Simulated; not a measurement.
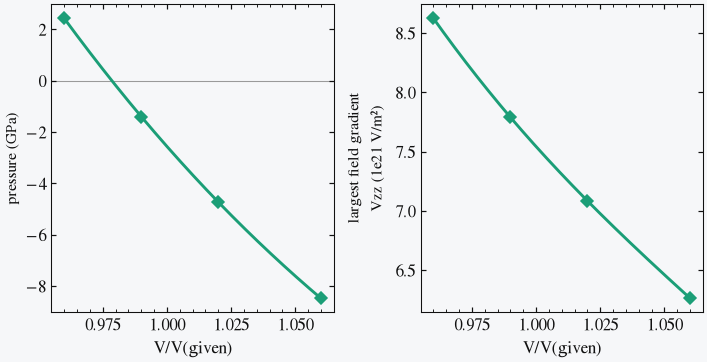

Calculation: periodic Kohn-Sham DFT of a crystal at fixed atoms, scaled to the stated factor times the given cell; pressure positive in compression. Level: PBEsol.

method all-electron PAW; relativity scalar; k mesh 9×9×6; occupations Fermi–Dirac; smearing width 0.02 eV; nucleus Gaussian.

Cell as given: a = 3.243 Å, b = 3.243 Å, c = 4.948 Å, α = 90.00°, β = 90.00°, γ = 90.00°; 4 atoms.

**Figure.** Pressure and largest field gradient Vzz against V/V(given) for ZrH, space group P4_2/mmc (No. 131).

V(given) is 13.01 Å³/atom.

The pressure falls from 2.4 GPa at V/V(given) 0.96 to −8.5 GPa at 1.06, and changes sign near 0.98. The largest field gradient Vzz falls from 8.625 1e21 V/m² at V/V(given) 0.96 to 6.263 1e21 V/m² at 1.06.

Caveats: no gap: field gradients move with the k mesh; the atomic fractions, and in a volume scan the shape, are frozen while scaling, which makes layered, chain and framework solids too stiff.

Timing: 4 timed runs behind this (inputs of 4 atoms) took 8.7 to 12 s of wall time each, on one thread of Arm Neoverse V2. Launch command: `dft run input.yaml --threads 1 --pin off --max-ram 4096MiB --backend cpu --events-out ev --progress --plain --runs-dir out`. The hosts were shared, and the program was a development build.
